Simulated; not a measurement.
# Geometry relaxation of Mo₁₃Te₂₉ (charge −1) (part 3 of 3)

Continued. System: Mo₁₃Te₂₉ (defect cell, 42 atoms in the cell, total charge −1). Method: DFT PBE+D3(BJ), scalar-relativistic, plane waves, PAW, spin-polarised; cutoff 420 eV, 2×2×2 k-mesh, Gaussian smearing of 0.01 eV, collinear spins. The structure derives from a Materials Project entry. It belongs to a series of runs on one base structure; here: Te on a Mo site (d), charge -1, atoms relaxed at the host's cell.

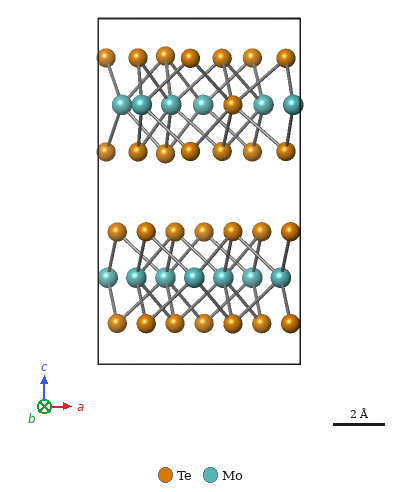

Fig. 1: The geometry at step 7 of the log (ball-and-stick view of the cell of the calculation, along the b axis).

Output, continued
```
  k-point 3 ↓: bands = ["-47.7768", "-47.7754", "-47.7725", "-47.7711", "-47.7536", "-47.7498", "-47.7495", "-47.5220", "-47.5109", "-47.5104", ... 179 levels left out ..., "-21.6061", "-21.6047", "-21.6036", "-21.5192", "-21.5139", "-21.4968", "-21.4857", "-21.4809", "-0.3711", "0.4401", "0.4578", "0.4740", "0.9972", "1.2890", "1.3100", "1.3557", "1.3785", "1.3927", "1.4041", "1.4852", "1.9166", "1.9923", "2.0458", "2.0780", "2.1491", "2.1771", "2.3110", "2.3334", "2.3489",
      "2.4350", "2.4756", "2.5207", "2.5924", "2.6170", "2.7374", "2.9686", "3.5216", "7.1909", "7.2421", "7.6254", "7.6481", "7.7693", "7.7727", "7.8014", "7.9266", "7.9277", "7.9971", "8.0805", "8.1423", "8.1732", "8.2741", "8.2900", "8.3089", "8.3334", "8.3395", "8.4534", "8.5627", "8.7673", "8.8672", "8.9169", "9.0888", "9.2433", "9.3018", "9.3578", "9.3844", "9.4286", "9.4971", "9.5674", "9.6748",
      "9.7092", "9.7475", "9.8016", "9.8242", "9.8768", "10.1358", "10.1912", "10.2026", "10.3221", "10.3222", "10.3971", "10.4364", "10.4405", "10.5469", "10.5688", "10.5855", "10.6465", "10.6600", "10.7218", "10.7351", "10.7892", "10.8680", "10.9259", "10.9605", "10.9744", "11.0354", "11.0725", "11.2405", "11.2461", "11.2543", "11.3122", "11.3461", "11.4166", "11.4299", "11.4741", "11.5550", "11.5614", "11.5913", "11.6579", "11.6870",
      "11.6949", "11.7184", "11.8033", "11.8614", "11.8963", "11.9926", "12.0437", "12.0822", "12.2095", "12.2822", "12.3072", "12.3524", "12.3993", "12.5067", "12.5172", "12.5470", "12.5538", "12.5671", "12.5870", "12.6262", "12.7457", "12.8298", "12.8395", "12.9956", "13.4592", "13.5193", "14.1645", "14.2380", "14.2658", "14.2872", "14.2938", "14.3036", "14.3545", "14.3841", "14.5251", "14.6124", "14.6159", "14.6390", "14.6783", "14.6805",
      "14.6934", "14.8034", "14.8418", "14.8739", "14.8872", "14.9459", "14.9534", "15.0205", "15.0721", "15.1300", "15.1960", "15.2364", "15.2648", "15.3409", "15.3596", "15.3764", "15.4488", "15.4573", "15.5688", "15.5928", "15.6664", "15.7538", "15.8057", "15.8423", "16.1327", "16.1805", "16.2692", "16.3292", "16.3326", "16.3717", "16.4118", "16.4446", "16.5107", "16.5227", "16.5277", "16.5742", "16.6329", "16.6456", "16.8401", "16.9040",
      "17.2973", "17.5496", "18.0218", "18.1320", "18.1322", "18.3642", "18.5344", "18.5946", "18.6107", "18.7493", "18.9571"]
--- Relaxed structure (7 steps of the walk, 6 accepted, 0 SCFs on fresh bases) ---
  F+E_penalty+E_count = -266862.91677543 eV   max|allowed force component| = 1.128e-2 eV/Å
  atoms:
    - { symbol: Te, position: [0.6666666666666667, 0.33333333333333337, 0.11660640585561473] }
    - { symbol: Te, position: [0.5245610366518582, 0.905215445834402, 0.11776085925098062] }
    - { symbol: Te, position: [0.380654409182544, 0.4754389633481417, 0.11776085925098062] }
    - { symbol: Te, position: [0.23812401340473538, 0.047693997276117034, 0.11700667441302141] }
    - { symbol: Te, position: [0.09478455416559783, 0.619345590817456, 0.11776085925098062] }
    - { symbol: Te, position: [0.952306002723883, 0.19043001612861815, 0.11700667441302141] }
    - { symbol: Te, position: [0.8095699838713817, 0.7618759865952646, 0.11700667441302141] }
    - { symbol: Te, position: [0.6138747510916627, 0.5433622477473352, 0.6152317786725308] }
    - { symbol: Te, position: [0.4566377522526646, 0.0705125033443274, 0.6152317786725308] }
    - { symbol: Te, position: [0.33333333333333337, 0.6666666666666667, 0.6086997068428008] }
    - { symbol: Te, position: [0.1974664261056439, 0.23692248538729965, 0.614027881345748] }
    - { symbol: Te, position: [0.03945605928165563, 0.8025335738943561, 0.614027881345748] }
    - { symbol: Te, position: [0.9294874966556723, 0.38612524890833694, 0.6152317786725308] }
    - { symbol: Te, position: [0.7630775146127001, 0.9605439407183441, 0.614027881345748] }
    - { symbol: Te, position: [0.613870634069296, 0.5433775564735404, 0.8847741311848063] }
    - { symbol: Te, position: [0.4566224435264597, 0.07049307759575563, 0.8847741311848063] }
    - { symbol: Te, position: [0.33333333333333337, 0.6666666666666667, 0.8912991218750751] }
    - { symbol: Te, position: [0.19747083297652648, 0.23692405487158819, 0.8859721021485263] }
    - { symbol: Te, position: [0.039453221895061674, 0.8025291670234735, 0.8859721021485263] }
    - { symbol: Te, position: [0.9295069224042443, 0.3861293659307039, 0.8847741311848063] }
    - { symbol: Te, position: [0.7630759451284117, 0.9605467781049382, 0.8859721021485263] }
    - { symbol: Te, position: [0.6666666666666667, 0.33333333333333337, 0.3833863677012986] }
    - { symbol: Te, position: [0.5245626889653165, 0.9052197477375289, 0.3822374488346495] }
    - { symbol: Te, position: [0.38065705877221234, 0.4754373110346835, 0.3822374488346495] }
    - { symbol: Te, position: [0.2381284687936593, 0.047695232625747166, 0.3829901582963786] }
    - { symbol: Te, position: [0.09478025226247105, 0.6193429412277875, 0.3822374488346495] }
    - { symbol: Te, position: [0.9523047673742528, 0.19043323616791213, 0.3829901582963786] }
    - { symbol: Te, position: [0.8095667638320878, 0.7618715312063404, 0.3829901582963786] }
    - { symbol: Te, position: [0.6666666666666667, 0.33333333333333337, 0.7500169533544709] }
    - { symbol: Mo, position: [0.5198688589342317, 0.8816513447629588, 0.7499992321693911] }
    - { symbol: Mo, position: [0.3617824858287271, 0.4801311410657683, 0.7499992321693911] }
    - { symbol: Mo, position: [0.21599069133916426, 0.03447874850548194, 0.7500009819383122] }
    - { symbol: Mo, position: [0.1183486552370413, 0.6382175141712729, 0.7499992321693911] }
    - { symbol: Mo, position: [0.9655212514945181, 0.18151194283368227, 0.7500009819383122] }
    - { symbol: Mo, position: [0.8184880571663177, 0.7840093086608356, 0.7500009819383122] }
    - { symbol: Mo, position: [0.6196756511876835, 0.5239463754792596, 0.24999689256145768] }
    - { symbol: Mo, position: [0.4760536245207403, 0.09572927570842382, 0.24999689256145768] }
    - { symbol: Mo, position: [0.33333333333333337, 0.6666666666666667, 0.2500005413810356] }
    - { symbol: Mo, position: [0.18944421947688084, 0.2370554081598304, 0.24999882688076666] }
    - { symbol: Mo, position: [0.04761118868294956, 0.8105557805231192, 0.24999882688076666] }
    - { symbol: Mo, position: [0.904270724291576, 0.3803243488123163, 0.24999689256145768] }
    - { symbol: Mo, position: [0.7629445918401694, 0.9523888113170503, 0.24999882688076666] }
--- Löwdin populations: 42 sites ---
  site symbol       q [e]    m [muB]
     0     Te     15.8796    -0.0000
     1     Te     15.8771    -0.0000
     2     Te     15.8771    -0.0000
     3     Te     15.8781    -0.0000
     4     Te     15.8771    -0.0000
     5     Te     15.8781    -0.0000
     6     Te     15.8781    -0.0000
     7     Te     16.0267    -0.0000
     8     Te     16.0267    -0.0000
     9     Te     15.8395     0.0000
    10     Te     15.8782    -0.0000
    11     Te     15.8782    -0.0000
    12     Te     16.0267    -0.0000
    13     Te     15.8782    -0.0000
    14     Te     16.0266    -0.0000
    15     Te     16.0266    -0.0000
    16     Te     15.8395     0.0000
    17     Te     15.8782    -0.0000
    18     Te     15.8782    -0.0000
    19     Te     16.0266    -0.0000
    20     Te     15.8782    -0.0000
    21     Te     15.8796    -0.0000
    22     Te     15.8771    -0.0000
    23     Te     15.8771    -0.0000
    24     Te     15.8781    -0.0000
    25     Te     15.8771    -0.0000
    26     Te     15.8781    -0.0000
    27     Te     15.8781    -0.0000
    28     Te     15.4537    -0.0000
    29     Mo     14.0897    -0.0000
    30     Mo     14.0897    -0.0000
    31     Mo     14.0845    -0.0000
    32     Mo     14.0897    -0.0000
    33     Mo     14.0845    -0.0000
    34     Mo     14.0845    -0.0000
    35     Mo     14.0830    -0.0000
    36     Mo     14.0830    -0.0000
    37     Mo     14.0872     0.0000
    38     Mo     14.0883    -0.0000
    39     Mo     14.0883    -0.0000
    40     Mo     14.0830    -0.0000
    41     Mo     14.0883    -0.0000
  spilling = 0.004675 (of n_electrons = 647.000000)
```

Trajectory as extended XYZ (Å, eV, eV/Å), 2 of the 7 frames kept, from step=1 to step=7
```
42
Lattice="-8.7424 -3.0285 0.0000 6.9939 -6.0569 0.0000 0.0000 0.0000 13.7022" Properties=species:S:1:pos:R:3:forces:R:3 step=1 energy=-266862.89408
Te   -3.4970   -4.0380    1.5930    0.0000   0.0000  -0.0201
Te    1.7478   -7.0730    1.6172   -0.0024  -0.0020  -0.0336
Te   -0.0053   -4.0341    1.6172   -0.0006   0.0031  -0.0336
Te   -1.7498   -1.0080    1.6061    0.0027  -0.0179  -0.0322
Te    3.5030   -4.0353    1.6172    0.0030  -0.0011  -0.0336
Te   -6.9945   -4.0398    1.6061    0.0142   0.0113  -0.0322
Te   -1.7466   -7.0660    1.6061   -0.0169   0.0066  -0.0322
Te   -1.5583   -5.1604    8.4530    0.0318  -0.0385  -0.0125
Te   -3.4943   -1.7978    8.4530    0.0175   0.0468  -0.0125
Te    1.7485   -5.0474    8.3324    0.0000   0.0000   0.0650
Te   -0.0694   -2.0326    8.3915    0.0315   0.0056   0.0249
Te    5.2683   -4.9805    8.3915   -0.0110  -0.0301   0.0249
Te   -5.4384   -5.1557    8.4530   -0.0493  -0.0083  -0.0125
Te    0.0466   -8.1292    8.3915   -0.0206   0.0245   0.0249
Te   -1.5583   -5.1602   12.1013    0.0316  -0.0386   0.0114
Te   -3.4944   -1.7979   12.1013    0.0177   0.0467   0.0114
Te    1.7485   -5.0474   12.2218    0.0000   0.0000  -0.0659
Te   -0.0694   -2.0327   12.1629    0.0315   0.0058  -0.0260
Te    5.2683   -4.9804   12.1629   -0.0107  -0.0302  -0.0260
Te   -5.4382   -5.1558   12.1013   -0.0493  -0.0080   0.0114
Te    0.0466   -8.1292   12.1629   -0.0208   0.0244  -0.0260
Te   -3.4970   -4.0380    5.2571    0.0000   0.0000   0.0205
Te    1.7478   -7.0729    5.2329   -0.0024  -0.0024   0.0344
Te   -0.0052   -4.0341    5.2329   -0.0009   0.0033   0.0344
Te   -1.7497   -1.0080    5.2438    0.0026  -0.0182   0.0331
Te    3.5029   -4.0353    5.2329    0.0033  -0.0008   0.0344
Te   -6.9946   -4.0398    5.2438    0.0145   0.0113   0.0331
Te   -1.7466   -7.0661    5.2438   -0.0171   0.0069   0.0331
Te   -3.4970   -4.0380   10.2770    0.0000   0.0000  -0.0001
Mo    1.5895   -6.9071   10.2771    0.0729  -0.0106  -0.0003
Mo    0.2175   -3.9800   10.2771   -0.0456  -0.0578  -0.0003
Mo   -1.6022   -0.8436   10.2773   -0.1956  -0.1572  -0.0007
Mo    3.4385   -4.2553   10.2771   -0.0273   0.0684  -0.0003
Mo   -7.2107   -3.9942   10.2773    0.2339  -0.0908  -0.0007
Mo   -1.6780   -7.2760   10.2773   -0.0383   0.2479  -0.0007
Mo   -1.7579   -5.0493    3.4250   -0.0002   0.0055   0.0006
Mo   -3.4907   -2.0263    3.4250   -0.0046  -0.0029   0.0006
Mo    1.7485   -5.0474    3.4250    0.0000   0.0000   0.0006
Mo   -0.0007   -2.0097    3.4250    0.0104  -0.0056   0.0008
Mo    5.2539   -5.0515    3.4250   -0.0100  -0.0062   0.0008
Mo   -5.2423   -5.0383    3.4250    0.0048  -0.0026   0.0006
Mo   -0.0077   -8.0811    3.4250   -0.0004   0.0118   0.0008
42
Lattice="-8.7424 -3.0285 0.0000 6.9939 -6.0569 0.0000 0.0000 0.0000 13.7022" Properties=species:S:1:pos:R:3:forces:R:3 step=7 energy=-266862.91677
Te   -3.4970   -4.0380    1.5978    0.0000   0.0000  -0.0003
Te    1.7451   -7.0714    1.6136    0.0003   0.0004   0.0021
Te   -0.0027   -4.0325    1.6136    0.0002  -0.0004   0.0021
Te   -1.7482   -1.0100    1.6032    0.0000   0.0011   0.0004
Te    3.5030   -4.0384    1.6136   -0.0005   0.0000   0.0021
Te   -6.9936   -4.0374    1.6032   -0.0010  -0.0005   0.0004
Te   -1.7491   -7.0664    1.6032    0.0009  -0.0006   0.0004
Te   -1.5665   -5.1502    8.4300    0.0022  -0.0006   0.0047
Te   -3.4990   -1.8100    8.4300   -0.0006   0.0022   0.0047
Te    1.7485   -5.0474    8.3405    0.0000   0.0000   0.0083
Te   -0.0693   -2.0330    8.4135    0.0026   0.0003   0.0019
Te    5.2679   -4.9804    8.4135   -0.0011  -0.0024   0.0019
Te   -5.4254   -5.1537    8.4300   -0.0016  -0.0017   0.0047
Te    0.0468   -8.1289    8.4135   -0.0016   0.0021   0.0019
Te   -1.5664   -5.1503   12.1233    0.0020  -0.0004  -0.0046
Te   -3.4990   -1.8098   12.1233   -0.0007   0.0019  -0.0046
Te    1.7485   -5.0474   12.2127    0.0000   0.0000  -0.0084
Te   -0.0693   -2.0331   12.1397    0.0026   0.0003  -0.0018
Te    5.2679   -4.9803   12.1397   -0.0010  -0.0024  -0.0018
Te   -5.4256   -5.1537   12.1233   -0.0013  -0.0016  -0.0046
Te    0.0469   -8.1289   12.1397   -0.0016   0.0021  -0.0018
Te   -3.4970   -4.0380    5.2532    0.0000   0.0000   0.0004
Te    1.7451   -7.0715    5.2375    0.0003   0.0005  -0.0021
Te   -0.0027   -4.0325    5.2375    0.0003  -0.0005  -0.0021
Te   -1.7482   -1.0101    5.2478    0.0002   0.0012  -0.0004
Te    3.5030   -4.0384    5.2375   -0.0006   0.0000  -0.0021
Te   -6.9936   -4.0375    5.2478   -0.0011  -0.0005  -0.0004
Te   -1.7491   -7.0663    5.2478    0.0010  -0.0007  -0.0004
Te   -3.4970   -4.0380   10.2769    0.0000   0.0000  -0.0004
Mo    1.6213   -6.9145   10.2766    0.0083  -0.0040   0.0000
Mo    0.1952   -4.0038   10.2766   -0.0076  -0.0052   0.0000
Mo   -1.6471   -0.8630   10.2766   -0.0094   0.0062  -0.0002
Mo    3.4290   -4.2241   10.2766   -0.0007   0.0092   0.0000
Mo   -7.1715   -4.0235   10.2766   -0.0006  -0.0113  -0.0002
Mo   -1.6723   -7.2275   10.2766    0.0101   0.0051  -0.0002
Mo   -1.7530   -5.0502    3.4255   -0.0001   0.0002   0.0001
Mo   -3.4923   -2.0215    3.4255   -0.0001  -0.0002   0.0001
Mo    1.7485   -5.0474    3.4255    0.0000   0.0000  -0.0001
Mo    0.0017   -2.0096    3.4255   -0.0004   0.0001   0.0001
Mo    5.2527   -5.0537    3.4255    0.0003   0.0003   0.0001
Mo   -5.2456   -5.0422    3.4255    0.0003   0.0000   0.0001
Mo   -0.0090   -8.0791    3.4255    0.0001  -0.0004   0.0001
```

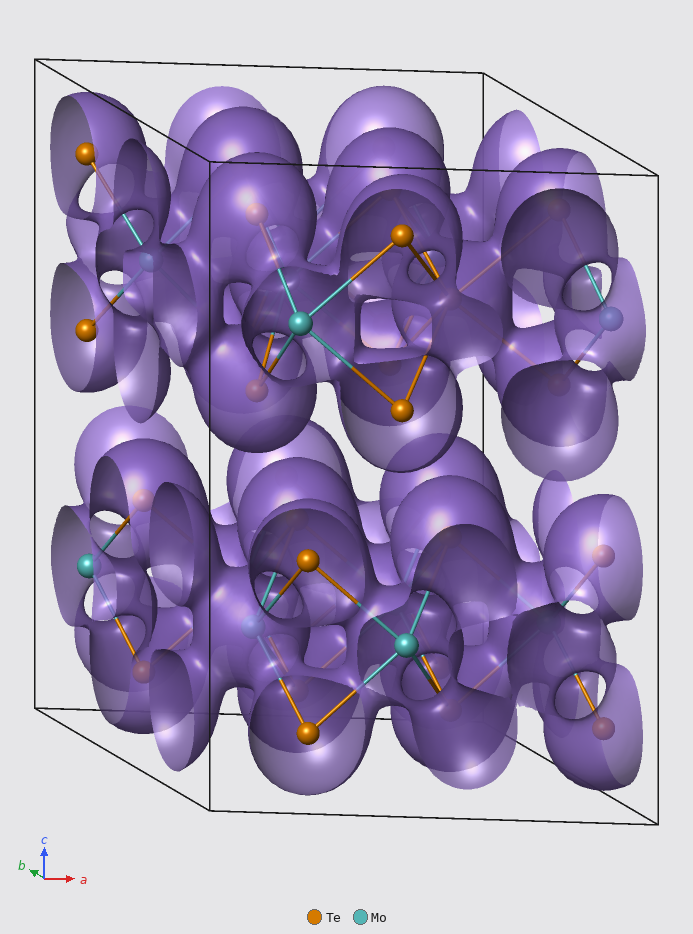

Fig. 2: Isosurface of the valence electron density at 0.3 e/Å³ (purple), seen slightly off an axis. Sticks mark near contacts. The outline is the calculation cell. At this value the density is joined into sheets; it holds about 85 % of the electrons treated as valence (semicore included). On the grid the lowest density along these lines, outside the cores, is 0.46 e/Å³ (Te–Mo, 2.69 Å), 0.37 e/Å³ (Te–Te, 2.89 Å) and 0.41 e/Å³ (Te–Mo, 2.78 Å). The plotted fields are those of the smooth pseudo-waves, so they aren't physical inside the PAW spheres.

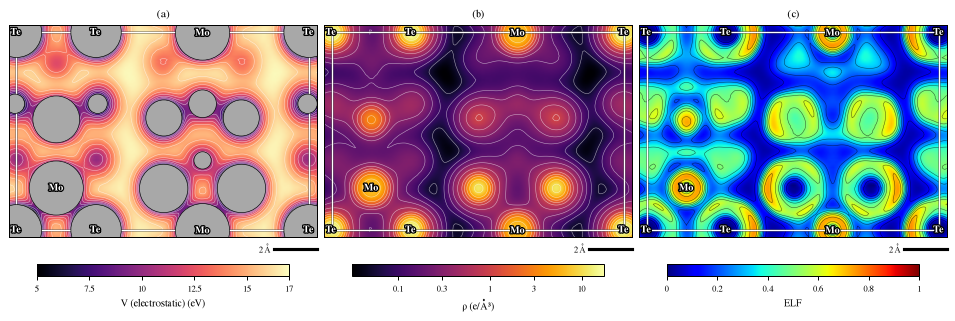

Fig. 3: (a) electrostatic potential energy of an electron; (b) valence charge density (pseudo); (c) electron localisation function on the (11̄0) plane of the calculation cell. Grey discs, where drawn, cover atomic cores. Te–Mo (2.71 Å): ρ at the midpoint is about 0.45 e/Å³; the ELF is about 0.50 at the midpoint. Away from the nuclei the density in this plane falls to 0.03 e/Å³ at its lowest. The strong features right at Mo lie inside the PAW spheres (semicore, d or f shells) and say nothing about bonding. Outside the cores the potential energy rises away from the atoms and is highest about 2.3 Å from the nearest atoms; outside the discs it spans about 11 eV, and its zero is arbitrary.

Key numbers

| quantity | value |
| --- | --- |
| outcome | converged |
| electrons treated | 647 |
| free energy | −266862.9168 eV |
| Fermi energy | 13.528 eV |
| gap on the k-point mesh | none (metallic) |
| net moment of the cell | 0.00 μB |
| integrated absolute moment | 0.00 μB |
| final volume | 1015.79 Å³ |
| largest force (length of the vector) at the end | 0.011 eV/Å |
| hardware | 4 threads of AMD EPYC (Zen 5), 32 GiB of memory available, shared host |
| wall time | 3.8 min (CPU time 15 min) |
| peak memory | 7.2 GiB |

Notes

The program warns: starting moments were lost or changed.
